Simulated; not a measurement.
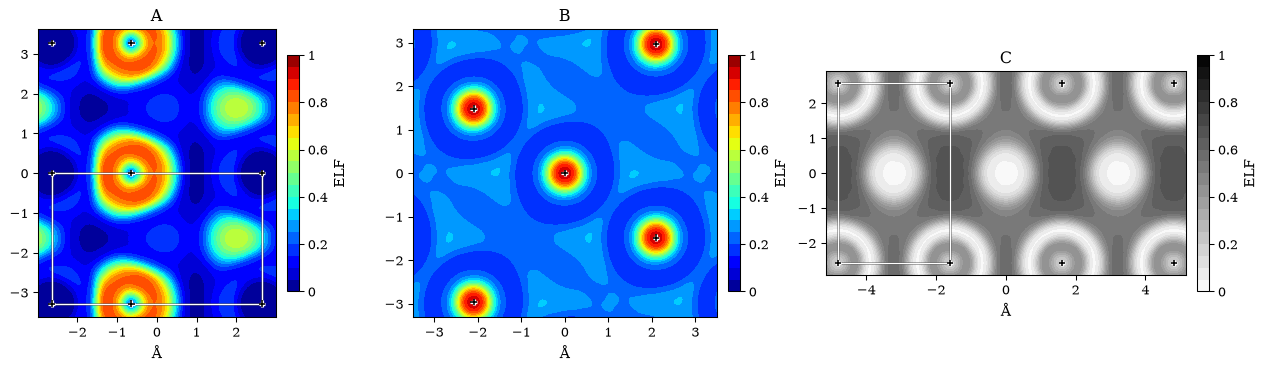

The electron localisation function of 3 systems, each on a plane through atoms (crosses mark nuclei in the plane).

Theory: DFT PBE, scalar-relativistic, plane waves, PAW.

System 1: Mg, the (100) plane of the conventional cell. Space group P6₃/mmc; a cell that goes back to a database of computed crystals (as listed there, or changed since), not necessarily the ambient phase.

```
Mg
1.0
     3.20885    0.00000    0.00000
    -1.60442    2.77894    0.00000
     0.00000    0.00000    5.14592
Mg
2
Direct
  0.33333 0.66667 0.25000
  0.66667 0.33333 0.75000
```

System 2: ZnO, the (11̄0) plane of the conventional cell. Space group P6₃mc; a cell that goes back to a database of computed crystals (as listed there, or changed since), not necessarily the ambient phase.

```
CELL_PARAMETERS angstrom
3.27939 0.00000 0.00000
-1.63970 2.84004 0.00000
0.00000 0.00000 5.29323
ATOMIC_POSITIONS crystal
Zn 0.66667 0.33333 0.50060
Zn 0.33333 0.66667 0.00060
O 0.66667 0.33333 0.87971
O 0.33333 0.66667 0.37971
```

System 3: Cu (cell with a defect), the (100) plane of the calculation cell. Computed without spin polarisation.

Q: Which map belongs to which system?

A: Panel A is system 2, ZnO: the plane holds Zn and O. Zn–O (2.01 Å): the ELF peaks at about 0.85 in the valence shell of O, 0.6 Å from its nucleus, and is about 0.25 at the midpoint: no shared electron pair shows on this line. Panel B is system 3, Cu: the plane holds Cu. Cu–Cu (2.57 Å): the ELF is about 0.20 at the midpoint (no shared electron pair shows on this line). Panel C is system 1, Mg: the plane holds Mg.

Wall times: PBE cell relaxation (2 runs, 2 to 4 atoms), 6.6 to 13 s each on 8 threads; PBE relaxation (15 atoms), 26 s on 4 threads. They ran on Intel Xeon at 2.7 GHz. Launch command of the longest: `dft run input.yaml --threads 4 --pin off --max-ram 8192MiB --backend cpu --events-out ev --progress --plain --runs-dir out`. Each time covers all that its run computed. The hosts were shared, so the times are rough. The program was a development build.
